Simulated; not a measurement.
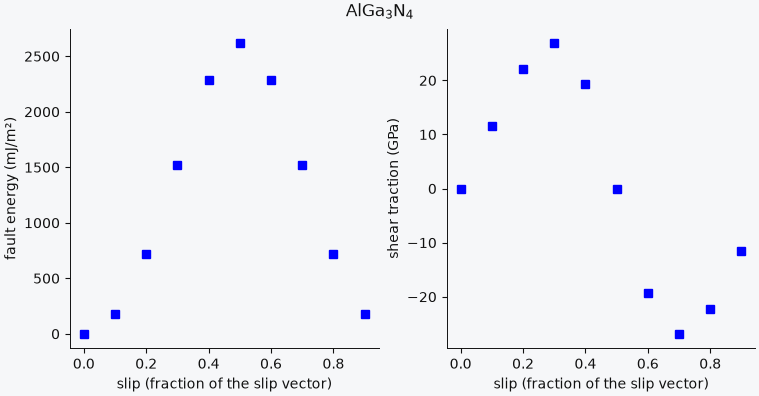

Plotted: fault energy and shear traction against slip for AlGa₃N₄, space group Pm (No. 6).

Starting cell:
```xyz
16
Lattice="0.0000 -3.1634 0.0000 0.0037 0.0000 -5.4770 10.2778 0.0000 0.0000" Properties=species:S:1:pos:R:3 pbc="T T T"
Al    8.6926   -1.5817   -1.8222
Al    3.5537   -1.5817   -1.8222
Ga    0.9782   -1.5817   -3.6419
Ga    6.1171   -1.5817   -3.6418
Ga    0.9768    0.0000   -0.9231
Ga    6.1157    0.0000   -0.9231
Ga    3.5518    0.0000   -4.5668
Ga    8.6907    0.0000   -4.5667
N     9.3045   -1.5817   -3.6115
N     4.1655   -1.5817   -3.6115
N     9.2920    0.0000   -0.9533
N     4.1531    0.0000   -0.9534
N     1.6010    0.0000   -4.5667
N     6.7399    0.0000   -4.5667
N     1.6583   -1.5817   -1.8224
N     6.7972   -1.5817   -1.8223
```

How it was computed, with an electronic-structure code: rigid slide of a crystal across a plane by tilting cell vector c, one fault a cell, unrelaxed, by plane-wave density functional theory with PAW datasets, free energies less that of the undisturbed cell; scalar-relativistic. Level: r2SCAN, no spin polarisation.

- wave cutoff: 500 eV
- k mesh: 7×4×3
- occupations: Gaussian
- smearing width: 0.05 eV
- k shift: (0, 0, 0) (mesh steps)
- start: relaxed
- height of the cut: 0 (fraction of cell vector c)
- slip vector: (1, 0) (multiples of cell vectors a and b)

The points at slip 0.6, 0.7, 0.8 and 0.9 follow from computed ones by symmetry.

The numbers behind the figure:

```
slip (fraction of the slip vector)  fault energy (mJ/m²)  shear traction (GPa)
                               0.0                   0.0                  0.00
                               0.1                 182.0                 11.53
                               0.2                 722.2                 22.18
                               0.3                1522.7                 26.85
                               0.4                2290.2                 19.34
                               0.5                2616.4                  0.00
                               0.6                2290.2                -19.34
                               0.7                1522.7                -26.85
                               0.8                 722.2                -22.18
                               0.9                 182.0                -11.53
```

Limits of the calculation: odd k mesh can miss points on the zone edge.

Cost: 6 of the runs behind this (r2SCAN single point; inputs of 16 atoms) needed 96 s to 2.1 min of wall time each (median 1.8 min), on 2 threads of Intel Xeon at 2.5 GHz (Skylake/Cascade Lake). Launch command: `dft run input.yaml --threads 2 --pin off --max-ram 5120MiB --backend cpu --events-out ev --progress --plain --runs-dir out`. The hosts were shared with other jobs. The program was a development build.
